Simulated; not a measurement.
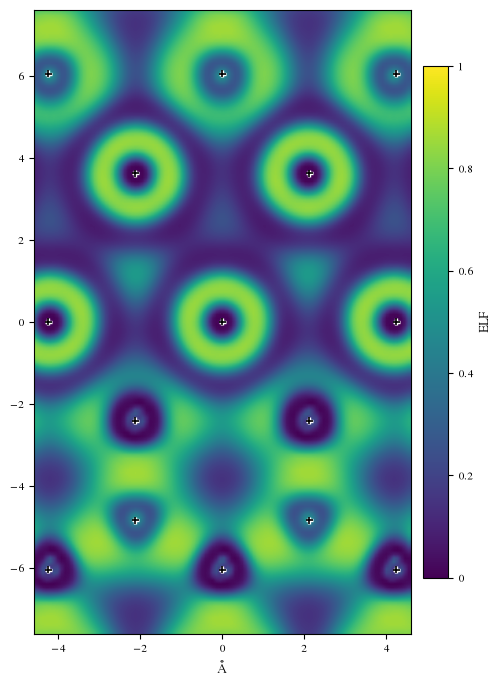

The ELF on a plane through atoms (crosses mark nuclei in the plane).

Level of theory: DFT LDA, scalar-relativistic, plane waves, PAW.

Candidates:
A. NaBH$_{4}$, a = 4.16 Å, b = 4.16 Å, c = 5.66 Å, α = 90.00°, β = 90.00°, γ = 90.00°. Space group P4₂/nmc; a structure from a database of computed crystals, not necessarily the ambient phase.
B. LaAlSi, a = 4.25 Å, b = 4.25 Å, c = 14.52 Å, α = 90.00°, β = 90.00°, γ = 90.00°. Space group I4₁md; a structure from a database of computed crystals, not necessarily the ambient phase.

Question: Which candidate gave the map?

Answer: Candidate B: LaAlSi on the (010) plane of the conventional cell, which holds La, Al and Si. Al–Si (2.42 Å): the ELF peaks at about 0.85 between the atoms. La–Al (3.22 Å): the ELF peaks at about 0.50 in the valence shell of Al, 1.0 Å from its nucleus, and drops to about 0.15 between the two atoms: no shared electron pair shows on this line.

Of two timed runs behind this (LDA cell relaxation; inputs of 6 to 12 atoms), the shorter took 33 s of wall time and the longer 3 min, on 4 threads of Intel Xeon at 2.5 GHz (Skylake/Cascade Lake). The hosts were shared, so the times are rough. The program was a development build.
